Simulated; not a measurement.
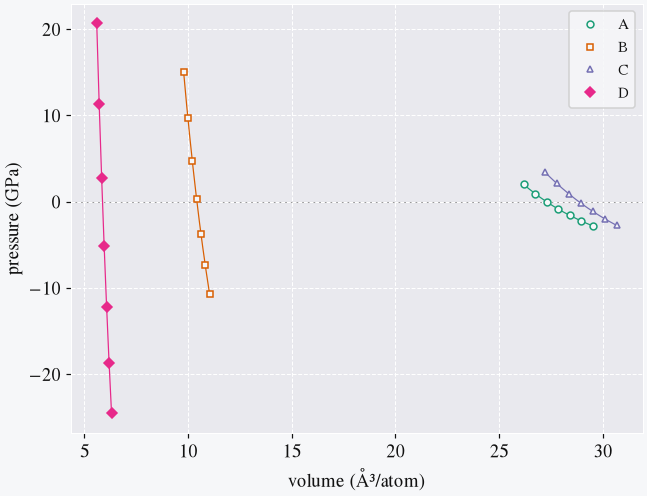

Plotted: pressure against volume, with one curve for each compound, for AlN, BN, CdSe and CuI (all in space group F-43m (No. 216)). The labels are replaced by letters.

Computed with an electronic-structure code: all-electron LAPW DFT, no spin polarisation; energies at scaled volumes of the given cell, shape and fractions fixed, counted from the fit's minimum, third-order Birch-Murnaghan fit. Level: r2SCAN.

- occupations: Fermi–Dirac
- smearing width: 0.05 eV
- potentials: all electron LAPW, scalar relativistic

Question: Which letter stands for which compound?

Answer: A: CuI; B: AlN; C: CdSe; D: BN.

Timing: 4 timed runs behind this (r2SCAN equation of state) took 73 s to 2.5 min of wall time each, on one thread of various Intel Xeon processors. Shared hosts; development build.
